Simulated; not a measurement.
## Geometry relaxation of Al15ZnO24 (part 2 of 4)

Continued. System: Al15ZnO24 (defect cell, 40 atoms in the cell). Method: DFT PBEsol, scalar-relativistic, plane waves, PAW, spin-polarised; cutoff 420 eV, 2×2×2 k-mesh, Gaussian smearing of 0.02 eV, collinear spins. The structure derives from a Materials Project entry. It belongs to a series of runs on one base structure; here: Zn_Al, charge +0, atoms relaxed at the host's cell.

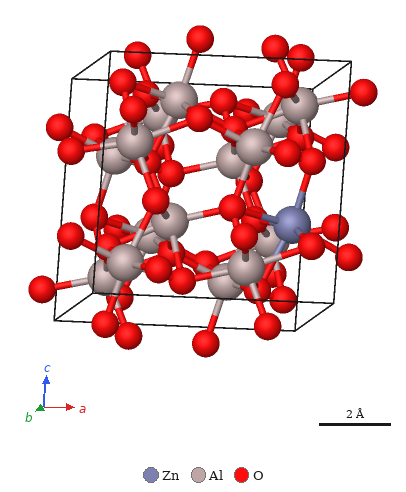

Figure 1. The geometry at step 4 of the log (ball-and-stick view of the cell of the calculation, seen at an oblique angle; bonded neighbours outside the cell are drawn too).

## The program's output, continued
```
relax step   3: F+E_penalty+E_count = -24665.53505181 eV  Δ(F+E_penalty+E_count) = -1.863e-1 eV  max|allowed force component| = 2.884e-1 eV/Å  Δτ_max = 0.0563 Å  (7 SCF iters, dr2 threshold 7.52e-5 eV, accepted)
preconditioner: auto → Kerker (q_TF=auto, 2.496 Å⁻¹)  [metal: Δε(μ)=0.006 eV  Ē_g=17.278 eV  σ=0.020 eV  W_gap=0.17  n_scr=86 (ndim 8)  ℏωp=28.4 eV  f_vac=0.000  D(μ)=40.69/eV (n_scr^D=558)]
spin=Collinear: Kerker preconditioning applied to the charge; magnetization (m = ρ↑ − ρ↓) channel mixes plain (no charge-response kernel on spin).
SCF 4 converged in 9 iterations: F = -24665.552443 eV  dr2 = 6.09e-7
  greatest PAW one-centre occupation: 0.994 electrons in one spin orbital (limit 2), on the Zn atom at site 0 (counted from 0), in its partial waves of l = 2
relax step   4: F+E_penalty+E_count = -24665.55244309 eV  Δ(F+E_penalty+E_count) = -1.739e-2 eV  max|allowed force component| = 1.071e-1 eV/Å  Δτ_max = 0.0493 Å  (9 SCF iters, dr2 threshold 5.75e-6 eV, accepted)
SCF iter   1: F=—  HF=-24665.555037 eV  |F-HF|=—  |Δ(HF+E_count)|=         —  Δρ=3.37e-4 (↑3.07e-4 ↓3.37e-4)  dr2=9.92e-4  dr2_m=3.82e-5  M=1.000 μB ∫|m|=1.072 μB  β_m=0.30  ethr=9.92e-6  ⟨swp⟩=2.5  Hψ=1084  notcnv=0  defer=143
preconditioner: auto → Kerker (q_TF=auto, 2.496 Å⁻¹)  [metal: Δε(μ)=0.007 eV  Ē_g=17.272 eV  σ=0.020 eV  W_gap=0.20  n_scr=86 (ndim 8)  ℏωp=28.4 eV  f_vac=0.000  D(μ)=39.35/eV (n_scr^D=558)]
spin=Collinear: Kerker preconditioning applied to the charge; magnetization (m = ρ↑ − ρ↓) channel mixes plain (no charge-response kernel on spin).
SCF iter   2: F=—  HF=-24665.554869 eV  |F-HF|=—  |Δ(HF+E_count)|=   1.69e-4  Δρ=2.34e-4 (↑2.23e-4 ↓2.34e-4)  dr2=5.69e-4  dr2_m=1.73e-5  M=1.000 μB ∫|m|=1.072 μB  β_m=0.65  ethr=4.93e-7  ⟨swp⟩=1.0  Hψ=656  notcnv=0  defer=143
SCF iter   3: F=—  HF=-24665.554668 eV  |F-HF|=—  |Δ(HF+E_count)|=   2.01e-4  Δρ=6.74e-5 (↑4.13e-5 ↓6.74e-5)  dr2=5.44e-5  dr2_m=1.34e-6  M=1.000 μB ∫|m|=1.073 μB  β_m=0.65  ethr=2.83e-7  ⟨swp⟩=2.2  Hψ=732  notcnv=0  defer=143
SCF iter   4: F=—  HF=-24665.554513 eV  |F-HF|=—  |Δ(HF+E_count)|=   1.55e-4  Δρ=3.21e-5 (↑2.57e-5 ↓3.21e-5)  dr2=2.10e-5  dr2_m=2.16e-7  M=1.000 μB ∫|m|=1.073 μB  β_m=0.77  ethr=2.71e-8  ⟨swp⟩=2.0  Hψ=684  notcnv=0  defer=143
SCF iter   5: F=—  HF=-24665.554510 eV  |F-HF|=—  |Δ(HF+E_count)|=   3.62e-6  Δρ=1.97e-5 (↑1.41e-5 ↓1.97e-5)  dr2=8.60e-6  dr2_m=7.19e-8  M=1.000 μB ∫|m|=1.073 μB  β_m=0.70  ethr=1.05e-8  ⟨swp⟩=2.0  Hψ=677  notcnv=0  defer=143
SCF iter   6: F=—  HF=-24665.554508 eV  |F-HF|=—  |Δ(HF+E_count)|=   1.68e-6  Δρ=1.01e-5 (↑6.82e-6 ↓1.01e-5)  dr2=2.35e-6  dr2_m=2.35e-8  M=1.000 μB ∫|m|=1.073 μB  β_m=0.75  ethr=4.28e-9  ⟨swp⟩=2.2  Hψ=714  notcnv=0  defer=143
SCF iter   7: F=—  HF=-24665.554508 eV  |F-HF|=—  |Δ(HF+E_count)|=   3.27e-7  Δρ=1.25e-5 (↑5.88e-6 ↓1.25e-5)  dr2=1.46e-6  dr2_m=4.46e-8  M=1.000 μB ∫|m|=1.073 μB  β_m=0.61  ethr=1.17e-9  ⟨swp⟩=2.0  Hψ=733  notcnv=0  defer=143
SCF iter   8: F=—  HF=-24665.554507 eV  |F-HF|=—  |Δ(HF+E_count)|=   4.13e-7  Δρ=2.23e-6 (↑2.15e-6 ↓2.23e-6)  dr2=1.99e-7  dr2_m=3.81e-10  M=1.000 μB ∫|m|=1.073 μB  β_m=0.77  ethr=7.25e-10  ⟨swp⟩=2.0  Hψ=723  notcnv=0  defer=143
iter 9 did not close the SCF: its close was put off for a magnetic moment that had not settled (scf_convergence_deferred on its scf_iter line)
SCF iter   9: F=-24665.554507 eV  HF=-24665.554507 eV  |F-HF|=1.93e-8  |Δ(HF+E_count)|=   4.01e-8  Δρ=1.29e-6 (↑1.04e-6 ↓1.29e-6)  dr2=3.54e-8  dr2_m=5.89e-10  M=1.000 μB ∫|m|=1.073 μB  β_m=0.88  ethr=4.98e-11  ⟨swp⟩=11.0  Hψ=2635  notcnv=0
SCF iter  10: F=-24665.554507 eV  HF=-24665.554507 eV  |F-HF|=6.29e-9  |Δ(HF+E_count)|=   1.66e-9  Δρ=9.40e-7 (↑6.59e-7 ↓9.40e-7)  dr2=7.42e-9  dr2_m=1.71e-10  M=1.000 μB ∫|m|=1.073 μB  ethr=1.76e-11  ⟨swp⟩=1.5  Hψ=1306  notcnv=0
SCF 5 converged in 10 iterations: F = -24665.554507 eV  dr2 = 7.42e-9
relax step   5: F+E_penalty+E_count = -24665.55450704 eV  Δ(F+E_penalty+E_count) = -2.064e-3 eV  max|allowed force component| = 1.923e-2 eV/Å  Δτ_max = 0.0056 Å  (10 SCF iters, accepted)
SCF converged after 10 iterations
Magnetization: 1.0000 μB (101.0000 up, 100.0000 down)
Absolute magnetization: 1.0754 μB (∫|ρ↑−ρ↓|, with the PAW one-centre terms)
Spin contamination: 0.0008 ħ² per cell (⟨S²⟩ above its minimum at these occupations)
Per-site moments (μB) at R_I (Å): [(0.13936017877853762, 0.7973002290169705), (-0.00012726933812908666, 0.7651594613308903), (-0.0001272693381290653, 0.7651594613308902), (-0.00012726933812919487, 0.7651594613308904), (-6.55820349551411e-5, 0.7688063933445122), (-0.0001497476471403054, 0.758243386851826), (-0.00014974764714035813, 0.7582433868518256), (-0.00014974764714039988, 0.7582433868518259), (2.7761454782834642e-5, 0.766127798709028), (-0.00017764053074115078, 0.7581599213915349), (-0.00017764053074109873, 0.758159921391535), (-0.00017764053074107293, 0.758159921391534), (-8.988354541601879e-5, 0.7673131979210962), (-0.00038953858270312537, 0.7638975339026557), (-0.00038953858270313697, 0.7638975339026556), (-0.00038953858270305013, 0.763897533902656), (0.005047142351888976, 0.766127798709028), (0.005823001757424757, 0.7673131979210962), (0.008767837935400747, 0.7640542180206048), (0.09491064095896569, 0.758159921391534), (0.02842238627088398, 0.7651594613308902), (0.005550367673248577, 0.7665845379192439), (0.08418470355414767, 0.7582433868518256), (0.02247298157119216, 0.7672320678643861), (0.005047142351889097, 0.7661277987090289), (0.09491064095896584, 0.7581599213915349), (0.005823001757424812, 0.7673131979210966), (0.00876783793540082, 0.7640542180206047), (0.0050471423518890736, 0.766127798709029), (0.008767837935400837, 0.7640542180206038), (0.09491064095896588, 0.758159921391535), (0.005823001757424778, 0.7673131979210966), (0.02842238627088399, 0.7651594613308904), (0.022472981571192097, 0.7672320678643857), (0.005550367673248525, 0.766584537919243), (0.08418470355414763, 0.7582433868518259), (0.0284223862708839, 0.7651594613308903), (0.08418470355414767, 0.758243386851826), (0.02247298157119211, 0.767232067864386), (0.00555036767324852, 0.7665845379192431)]
Free energy (F): -24665.554507 eV
Harris-Foulkes:  -24665.554507 eV  (|F-HF|=6.29e-9)
Internal energy: -24665.546605 eV  (E = F + TS)
E sigma→0 (E₀):  -24665.550556 eV
Entropy (-TS):   -0.007903 eV (-0.198 meV/atom)
Fermi energy:    8.005079 eV
--- Per-component energies (eV) ---
  E_band       = 281.555641
  E_kinetic    = 4817.472415
  E_local      = -9837.990993  (includes V_loc(G=0)·N_el)
  E_nonlocal   = 1916.551588
  E_hartree    = 3751.103170
  E_xc         = -2517.962747
  E_vxc        = -2791.571839  (∫ρ·V_xc dr)
  E_paw        = -12283.931764  (= ΣΔE_a)
  E_vpaw       = -1325.176472  (= ΣTr[D̂ρ^β])
  E_aug_tail   = 0.059990  (compensation charges beyond the density's cutoff)
  E_ewald      = -10512.779614
  E_core_change = 1.931350  (= ΣΔE_core)
  E_smearing   = -0.007903  (= −TS)
  E_closure    = 0.000000  (closes the sum)
  Σ components = -24665.554507   (vs F -24665.554507, Δ=0.00e0)
--- Forces (eV/Å), atoms counted from 1 ---
  atom   1  Zn    -0.00000000     0.00000000     0.01491550
  atom   2  Al     0.00661477    -0.00481592     0.00084080
  atom   3  Al    -0.00747810    -0.00332060     0.00084080
  atom   4  Al     0.00086333     0.00813652     0.00084080
  atom   5  Al    -0.00000000     0.00000000    -0.01922670
  atom   6  Al     0.00535342    -0.00109215     0.00231218
  atom   7  Al    -0.00362254    -0.00409012     0.00231218
  atom   8  Al    -0.00173088     0.00518227     0.00231218
  atom   9  Al     0.00000000    -0.00000000     0.00277875
  atom  10  Al     0.00900356    -0.00148123    -0.00500344
  atom  11  Al    -0.00578457    -0.00705669    -0.00500344
  atom  12  Al    -0.00321899     0.00853793    -0.00500344
  atom  13  Al     0.00000000    -0.00000000     0.00523685
  atom  14  Al     0.00192901     0.00823536     0.00171079
  atom  15  Al     0.00616753    -0.00578826     0.00171079
  atom  16  Al    -0.00809654    -0.00244711     0.00171079
  atom  17  O     -0.00358605    -0.00195281     0.00134401
  atom  18  O      0.00469223    -0.00278374     0.00013506
  atom  19  O     -0.00011260     0.00649508    -0.00701460
  atom  20  O      0.00466686    -0.00292718    -0.00366455
  atom  21  O     -0.00036035    -0.00115989     0.00012687
  atom  22  O      0.00267535    -0.00263064    -0.00300553
  atom  23  O      0.00592044     0.00497925     0.01079829
  atom  24  O     -0.00255591    -0.00214662     0.00017999
  atom  25  O      0.00010184     0.00408201     0.00134401
  atom  26  O     -0.00486844    -0.00257803    -0.00366455
  atom  27  O     -0.00475690    -0.00267172     0.00013506
  atom  28  O      0.00568121    -0.00315003    -0.00701460
  atom  29  O      0.00348420    -0.00212920     0.00134401
  atom  30  O     -0.00556861    -0.00334506    -0.00701460
  atom  31  O      0.00020158     0.00550521    -0.00366455
  atom  32  O      0.00006467     0.00545546     0.00013506
  atom  33  O     -0.00082432     0.00089201     0.00012687
  atom  34  O     -0.00058107     0.00328679     0.00017999
  atom  35  O     -0.00361588    -0.00100160    -0.00300553
  atom  36  O      0.00135194    -0.00761688     0.01079829
  atom  37  O      0.00118467     0.00026788     0.00012687
  atom  38  O     -0.00727238     0.00263762     0.01079829
  atom  39  O      0.00313698    -0.00114018     0.00017999
  atom  40  O      0.00094053     0.00363224    -0.00300553
  max |Σ_I F_I| component: 1.60e-5 eV/Å
--- Band table (eV) ---
  k-point 0 ↑: bands = ["-11.2524", "-10.5346", "-10.4837", "-10.4055", "-9.9933", "-9.9317", "-9.8556", "-9.6297", "-9.3433", "-9.3104", "-9.2770", "-9.1560", "-9.1553", "-9.1525", "-8.9190", "-8.8467", "-8.7810", "-8.7552", "-8.7073", "-8.6625", "-8.6254", "-8.6125", "-8.6115", "-8.5906", "1.1183", "1.1201", "1.2002", "1.4866", "1.7108", "1.7370", "1.8175", "1.9458", "1.9772", "2.1398", "2.1492", "2.2048", "2.2263", "2.3557", "2.3766", "2.6279", "2.7352", "2.7656", "2.8327", "3.0595", "3.1041", "3.2768", "3.5711", "3.6829", "3.6868", "3.8157", "3.9352", "3.9466", "4.0242", "4.1331", "4.1821", "4.1982", "4.2998", "4.6568", "4.8571", "5.0745", "5.1261", "5.1617", "5.2865", "5.2978", "5.3401", "5.3476", "5.3567", "5.4245", "5.4767", "5.5120", "5.6255", "5.7125", "5.7615", "6.0063", "6.0351", "6.0448", "6.2330", "6.2399", "6.2964", "6.4274", "6.4295", "6.4379", "6.4945", "6.5082", "6.5228", "6.5771", "6.6700", "6.8079", "6.8899", "6.9612", "7.0064", "7.1159", "7.1834", "7.1855", "7.2239", "7.2464", "7.2856", "7.3758", "7.5037", "7.7550", "7.7867", "14.6016", "16.1534", "16.7054", "16.7903", "16.7918", "16.9765", "17.0425", "17.0668", "17.2618", "17.2854", "17.4177", "17.7052", "17.9131", "17.9518", "18.1331", "18.3865", "18.5397", "18.5589", "19.1243", "19.3166", "19.3521", "19.4198", "19.4281", "19.4438", "19.5806", "19.6855", "19.7507", "19.8692", "19.8741", "19.9369", "19.9636", "20.1951", "20.2358", "20.2489", "20.2985", "20.3802", "20.4006", "20.5400", "20.6134", "20.7403", "20.8957"]
  k-point 1 ↑: bands = ["-11.2055", "-10.5890", "-10.5427", "-10.4573", "-10.0212", "-9.9153", "-9.8271", "-9.4609", "-9.2977", "-9.2602", "-9.2374", "-9.1355", "-9.0903", "-9.0774", "-8.9891", "-8.9608", "-8.9343", "-8.9042", "-8.7299", "-8.7048", "-8.6165", "-8.5567", "-8.5494", "-8.5344", "0.9457", "1.3978", "1.4475", "1.5068", "1.5990", "1.6083", "1.7057", "1.7803", "1.8866", "2.0228", "2.0964", "2.1643", "2.3707", "2.4422", "2.5155", "2.6595", "2.7991", "2.8651", "2.9833", "3.1754", "3.2560", "3.3757", "3.4364", "3.5500", "3.6093", "3.6417", "3.7687", "3.8137", "4.0088", "4.0761", "4.3372", "4.4041", "4.4584", "4.5814", "4.6509", "4.8272", "4.8844", "5.0190", "5.1704", "5.2550", "5.3258", "5.3529", "5.4560", "5.5095", "5.6163", "5.6701", "5.8245", "5.8590", "5.9474", "6.0212", "6.0500", "6.1541", "6.2219", "6.2496", "6.2813", "6.3033", "6.3626", "6.3998", "6.4710", "6.5403", "6.6085", "6.7048", "6.7176", "6.8161", "6.8377", "6.9084", "6.9341", "7.0333", "7.0861", "7.1520", "7.1912", "7.2635", "7.2879", "7.3926", "7.4643", "7.7584", "7.7900", "14.8486", "16.1098", "16.5309", "16.5800", "17.0719", "17.2563", "17.3803", "17.4201", "17.4895", "17.5690", "17.7024", "17.8690", "17.9488", "17.9989", "18.1010", "18.2205", "18.3457", "18.4563", "18.5271", "18.5793", "18.6342", "18.7604", "18.8967", "18.9431", "19.2552", "19.3132", "19.3312", "19.9477", "20.0529", "20.1009", "20.1482", "20.2511", "20.3502", "20.4299", "20.4831", "20.6838", "20.7966", "20.9200", "20.9676", "21.0886", "21.1627"]
  k-point 0 ↓: bands = ["-11.2130", "-10.4870", "-10.4442", "-10.3568", "-9.9364", "-9.8962", "-9.7963", "-9.5506", "-9.3003", "-9.2535", "-9.2340", "-9.1229", "-9.1016", "-9.0871", "-8.8302", "-8.7890", "-8.7288", "-8.7206", "-8.6468", "-8.6114", "-8.6097", "-8.5667", "-8.5297", "-8.5214", "1.1421", "1.1486", "1.2342", "1.5167", "1.7441", "1.8167", "1.8919", "1.9949", "1.9968", "2.1643", "2.1877", "2.2641", "2.2948", "2.4133", "2.4752", "2.6547", "2.8047", "2.8474", "2.9360", "3.1101", "3.1549", "3.3203", "3.5985", "3.7230", "3.7251", "3.8706", "3.9944", "3.9991", "4.0779", "4.1962", "4.2295", "4.2312", "4.3685", "4.6976", "4.8918", "5.0997", "5.1730", "5.2074", "5.3227", "5.3243", "5.3584", "5.3708", "5.3810", "5.5025", "5.5334", "5.5777", "5.6675", "5.7827", "5.8226", "6.0617", "6.0804", "6.0854", "6.2689", "6.2867", "6.3421", "6.4526", "6.4619", "6.4792", "6.5354", "6.5374", "6.5767", "6.6346", "6.7329", "6.8417", "6.9370", "7.0255", "7.0686", "7.1708", "7.2142", "7.2270", "7.2868", "7.3370", "7.3430", "7.4534", "7.5776", "8.0020", "8.0090", "14.6370", "16.2210", "16.7177", "16.8030", "16.8108", "16.9931", "17.0570", "17.0956", "17.2737", "17.3019", "17.4273", "17.7262", "17.9389", "17.9646", "18.1475", "18.4102", "18.5598", "18.5777", "19.1424", "19.3359", "19.3628", "19.4309", "19.4393", "19.4560", "19.5987", "19.6998", "19.7611", "19.8847", "19.8953", "19.9536", "19.9838", "20.2099", "20.2625", "20.2627", "20.3186", "20.3943", "20.4160", "20.5561", "20.6307", "20.7643", "20.9081"]
  k-point 1 ↓: bands = ["-11.1665", "-10.5457", "-10.4979", "-10.4082", "-9.9737", "-9.8662", "-9.7651", "-9.3843", "-9.2489", "-9.2113", "-9.1893", "-9.0836", "-9.0481", "-9.0384", "-8.9210", "-8.8996", "-8.8741", "-8.8462", "-8.6695", "-8.6592", "-8.5780", "-8.5090", "-8.4830", "-8.4724", "0.9710", "1.4333", "1.4917", "1.5326", "1.6327", "1.6569", "1.7551", "1.8001", "1.9556", "2.0682", "2.1338", "2.2323", "2.4245", "2.5362", "2.6217", "2.7294", "2.8424", "2.9398", "3.0389", "3.2406", "3.3057", "3.4357", "3.4663", "3.5911", "3.6509", "3.6872", "3.8103", "3.8642", "4.0561", "4.1258", "4.3755", "4.4431", "4.4998", "4.6247", "4.7043", "4.8800", "4.9363", "5.0597", "5.1958", "5.3051", "5.3636", "5.4001", "5.5037", "5.5570", "5.6731", "5.7115", "5.8721", "5.8900", "5.9941", "6.0650", "6.0902", "6.1997", "6.2522", "6.2914", "6.3193", "6.3417", "6.4083", "6.4502", "6.5153", "6.5860", "6.6644", "6.7507", "6.7685", "6.8794", "6.8912", "6.9599", "6.9894", "7.0975", "7.1427", "7.2010", "7.2441", "7.3294", "7.3545", "7.4555", "7.5401", "7.9908", "8.0189", "14.8903", "16.1757", "16.5544", "16.6026", "17.0944", "17.2760", "17.3990", "17.4351", "17.5045", "17.5818", "17.7173", "17.8848", "17.9625", "18.0121", "18.1123", "18.2330", "18.3618", "18.4747", "18.5424", "18.5931", "18.6509", "18.7763", "18.9097", "18.9569", "19.2718", "19.3287", "19.3470", "19.9656", "20.0701", "20.1166", "20.1599", "20.2634", "20.3667", "20.4405", "20.4977", "20.7027", "20.8179", "20.9360", "20.9833", "21.1060", "21.1821"]
```

The PBEsol relaxation behind this (40 atoms in its input) took 47 s on 8 threads of Intel Xeon at 2.5 GHz (Skylake/Cascade Lake), with a peak memory of 1.2 GiB. Command: `dft run input.yaml --threads 8 --pin off --max-ram 16384MiB --backend cpu --events-out ev --progress --plain --runs-dir out`. The machine was shared with other jobs. The program was a development build.
